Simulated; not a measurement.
Convergence test: the plane-wave cutoff (density cutoff scaled with it) is varied and all else is held.
The run: CaSi2 (P-3m1, 3 atoms in the cell), by DFT PBEsol, scalar-relativistic, plane waves, PAW; 12×12×10 k-mesh, Fermi–Dirac smearing of 0.15 eV.
ΔE is the free energy less its value at the largest setting, 800 eV.
Dashed lines or grey bands mark the tolerance: 1 meV/atom.
Values: 100 eV, 420 eV, 500 eV and 800 eV.

> How do the results converge (to 1 meV/atom)?

The free energy is within 1 meV/atom of the largest setting's value from 420 eV on. It is off by 14000 meV/atom at 100 eV (always above it). The smaller bases give higher energies, which fall towards the limit as the basis grows.

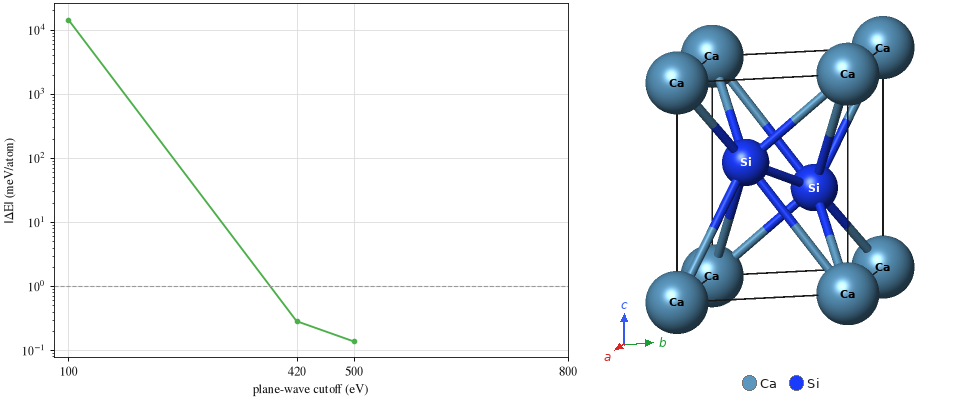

Beside the plot: the structure in its conventional cell.

Time and hardware: 4 timed runs behind this (PBEsol phonon) needed 22 s to 9.8 min of wall time each, on one thread of Arm Neoverse V1. The hosts were shared, so the times are rough. The program was a development build.
